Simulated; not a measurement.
# Calculations on GaP

### One mode

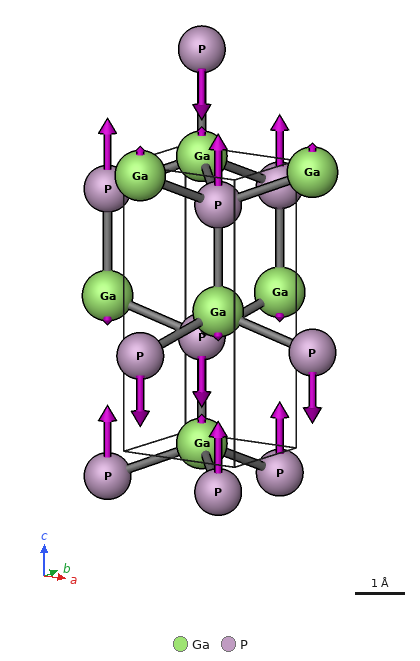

One vibrational mode of a crystal of GaP relaxed at 18 GPa at the zone centre. The purple arrows are the displacements of the atoms (eigenvector over the root of the mass), of arbitrary overall length and sign. A ball-and-stick model of the cell of the calculation, seen slightly off an axis.

The calculation used DFT LDA, scalar-relativistic, plane waves, PAW. Settings: plane-wave cutoff 420 eV; k-point mesh 12 × 12 × 6; occupations fixed; target pressure 18 GPa; no spin polarisation.

Frequencies are those without the non-analytic (LO–TO) term.

Give the symmetry, activity and frequency of this mode.

This is the B₁ mode at 453 cm⁻¹, the highest optical level, silent by symmetry (neither infrared- nor Raman-active). All motion is along c; atoms of one kind move against one another, with no net shift of any sublattice; it stretches short Ga–P bonds (2.23 Å); the kinetic energy is shared as P 93 %, Ga 7 %.

### One mode

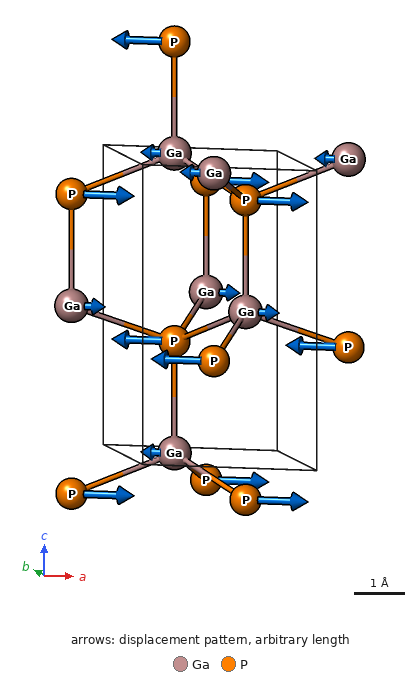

One vibrational mode of crystalline GaP relaxed at 7 GPa at the zone centre. The blue arrows give the relative displacements of the atoms. The picture is a ball-and-stick view of the cell of the calculation, seen slightly off an axis.

Theory: DFT LDA, scalar-relativistic, plane waves, PAW.

Input file:
```yaml
crystal:
  lattice:
    - [3.7120976142, 0.0, 0.0]
    - [-1.8560488071, 3.2147708352, 0.0]
    - [0.0, 0.0, 6.1351431807]
  atoms:
    - { symbol: Ga, position: [0.6666666667, 0.3333333333, 0.5004766574] }
    - { symbol: Ga, position: [0.3333333333, 0.6666666667, 0.0004766574] }
    - { symbol: P, position: [0.6666666667, 0.3333333333, 0.8735233426] }
    - { symbol: P, position: [0.3333333333, 0.6666666667, 0.3735233426] }
basis:
  ecutwfc: 420
kpoints:
  mp_grid: { grid: [12, 12, 6] }
hamiltonian:
  xc: lda
scf:
  occupations: { method: fixed }
output:
  eigenvalues: true
phonons:
  method: dfpt
  dielectric: true
  rigid_motions: translations
  eigenvectors: true
```

Run as
```bash
dft run input.yaml --threads 1 --pin off --max-ram 3072MiB --backend cpu --events-out ev --progress --plain --runs-dir out
```

Frequencies are those without the non-analytic (LO–TO) term.

Describe the mode and give its frequency.

Answer. This is the E₂ mode (doubly degenerate; one member of the set is drawn) at 391 cm⁻¹, optical level 3 of 6, counted from below, Raman-active by symmetry. All motion is along a; atoms of one kind move against one another, with no net shift of any sublattice; it stretches short Ga–P bonds (2.28 Å); the kinetic energy is shared as P 72 %, Ga 28 %.

### Softest mode

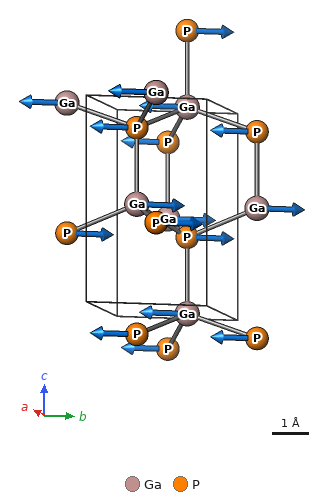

The lowest optical mode of a crystal of GaP relaxed at 35 GPa, space group P6₃mc (No. 186), at the zone centre. The blue arrows give the relative displacements of the atoms. A ball-and-stick model of the cell of the calculation, seen from a free direction.

Theory: DFT LDA, scalar-relativistic, plane waves, PAW.

Input file:
```yaml
crystal:
  lattice:
    - [3.5000136109, 0.0, 0.0]
    - [-1.7500068054, 3.0311007007, 0.0]
    - [0.0, 0.0, 5.8372913268]
  atoms:
    - { symbol: Ga, position: [0.6666666667, 0.3333333333, 0.5019267174] }
    - { symbol: Ga, position: [0.3333333333, 0.6666666667, 0.0019267174] }
    - { symbol: P, position: [0.6666666667, 0.3333333333, 0.8720732826] }
    - { symbol: P, position: [0.3333333333, 0.6666666667, 0.3720732826] }
basis:
  ecutwfc: 420
kpoints:
  mp_grid: { grid: [12, 12, 6] }
hamiltonian:
  xc: lda
scf:
  occupations: { method: fixed }
output:
  eigenvalues: true
phonons:
  method: dfpt
  dielectric: true
  rigid_motions: translations
  eigenvectors: true
```

Run as
```bash
dft run input.yaml --threads 1 --pin off --max-ram 3072MiB --backend cpu --events-out ev --progress --plain --runs-dir out
```

Frequencies are those without the non-analytic (LO–TO) term.

Is the structure stable against all modes at this point?

No. This is the E₂ mode (doubly degenerate; one member of the set is drawn) at 38i cm⁻¹, the lowest optical level, Raman-active by symmetry. All motion is along b; atoms of one kind move against one another, with no net shift of any sublattice; the Ga–P bond lengths don't change to first order, so for these it is a bending, tilting or sliding motion; the kinetic energy is shared as Ga 70 %, P 30 %. The frequency is imaginary, so the structure is unstable against this distortion. Freezing in the drawn pattern lowers the space group from P6₃mc to P2₁ (No. 4).

Timing: 3 timed runs behind this (LDA phonon) needed 4.7 to 5.9 min of wall time each, on one thread of Intel Xeon Platinum 8488C (Sapphire Rapids). The hosts were shared, and the program was a development build.
